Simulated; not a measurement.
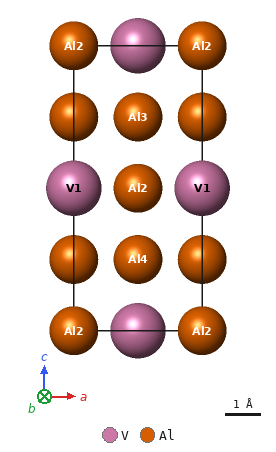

Crystalline Al₃V (a generated structure, set up in I4/mmm), before the relaxation. Style: spheres-only. Shown: the conventional cell (2 times the calculation's cell), along the b axis. Lengths and directions refer to the drawn axes.

Case: Ta → V on all its sites, cell and atoms relaxed.

Theory: DFT PBEsol, scalar-relativistic, plane waves, PAW.

The input:
```yaml
crystal:
  lattice:
    - [-1.8733135721, 1.8733135721, 4.1598977334]
    - [1.8733135721, -1.8733135721, 4.1598977334]
    - [1.8733135721, 1.8733135721, -4.1598977334]
  atoms:
    - { symbol: V, position: [0.5, 0.5, 0.0] }
    - { symbol: Al, position: [0.0, 0.0, 0.0] }
    - { symbol: Al, position: [0.75, 0.25, 0.5] }
    - { symbol: Al, position: [0.25, 0.75, 0.5] }
basis:
  ecutwfc: 420
kpoints:
  mp_grid: { grid: [16, 16, 16] }
hamiltonian:
  xc: pbesol
scf:
  occupations: { method: gaussian, width: 0.1 }
output:
  forces: true
  stress: true
  eigenvalues: true
relax:
  adjacent_minimum: "off"
  f_tol: 0.01
  max_steps: 60
  cell: { stress_tol: 0.1 }
```

Command:
```bash
dft run input.yaml --threads 1 --pin off --max-ram 2560MiB --backend cpu --events-out ev --progress --plain --runs-dir out
```

Question: What does the optimiser find from here?

Answer: The energy falls by 1.3 meV per atom in 2 accepted moves (3 points after the start). All forces vanish by symmetry, so only the cell relaxes. Pressure: −1.64 GPa at the start and −0.05 GPa at the end. The SCF was repeated once at an unchanged geometry on a basis and grid sized afresh for the cell, which shifted the energy by 0.1 meV per atom at most. No atom moves by more than 0.005 Å relative to the cell. The drawn cell changes as follows: a = b 3.747 → 3.739 Å (−0.2 %), c 8.320 → 8.247 Å (−0.9 %); the volume changes by −1.3 %. Near-neighbour distances that change, for instance: Al2–Al3 2.799 → 2.783 Å, V1–Al3 2.799 → 2.783 Å, V1–Al2 2.649 → 2.644 Å, Al3–Al4 2.649 → 2.644 Å. The space group stays I4/mmm (No. 139). Cost: 74 s on 1 thread of Arm Neoverse V1 (shared host), peak memory 0.57 GiB.

After the run, drawn alike:

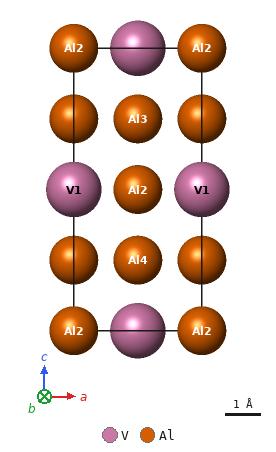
